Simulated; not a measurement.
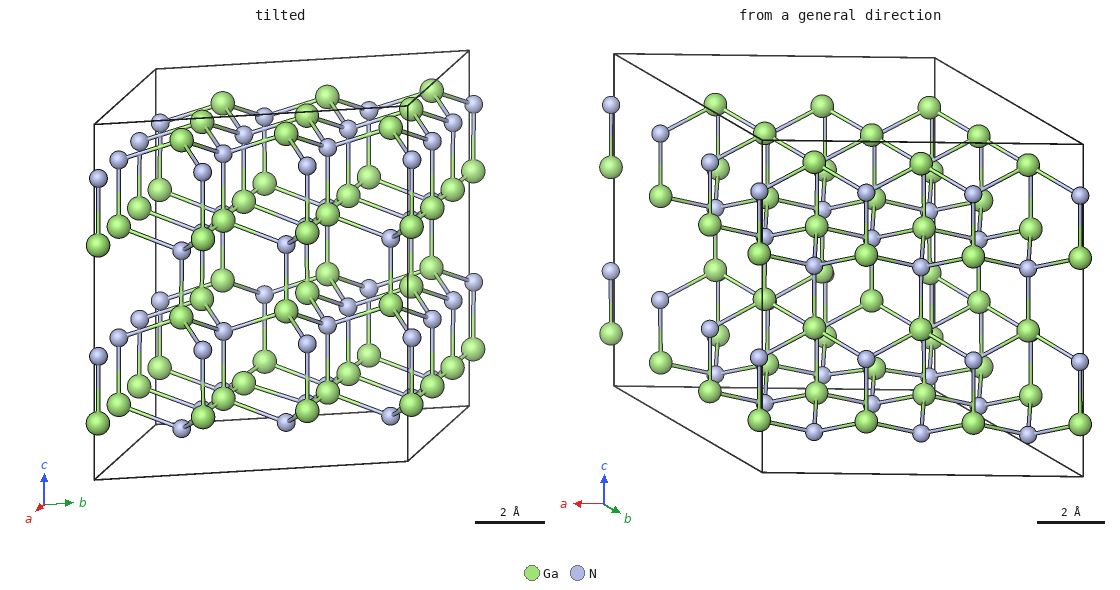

Shown here is a ball-and-stick view of the crystal, taken slightly off an axis and from a general direction. The frame is the supercell; atoms at its boundary are shown with their periodic copies. The host is GaN, in a cell of 72 sites, and the cell is neutral.

Spot the defect.

Answer. A nitrogen vacancy. Around the empty site lie four Ga at about 2.0 to 2.1 Å.

Setup: DFT PBE, scalar-relativistic, plane waves, PAW; a kinetic-energy cutoff of 420 eV, k-points on a 1×1×1 grid, Gaussian smearing of 0.01 eV, collinear spins.

Is a magnetic moment found?

Answer. Yes, a net moment of 1.0 μB per cell in this solution.

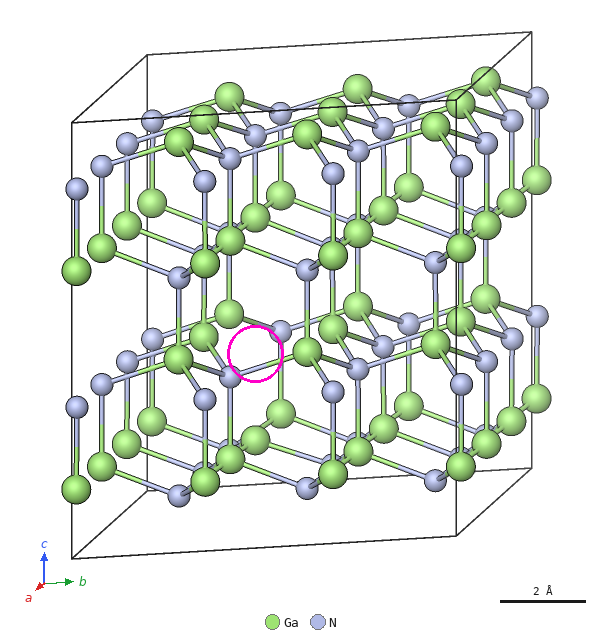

The same cell with a ring at the defect's site.

The atoms were relaxed in the host's cell with DFT PBE, scalar-relativistic, plane waves, PAW.

Run time: the PBE relaxation behind this (71 atoms in its input) took 2.7 min on 4 threads of Intel Xeon at 2.5 GHz (Skylake/Cascade Lake), with a peak memory of 2.1 GiB. The machine was shared, and the program was a development build.
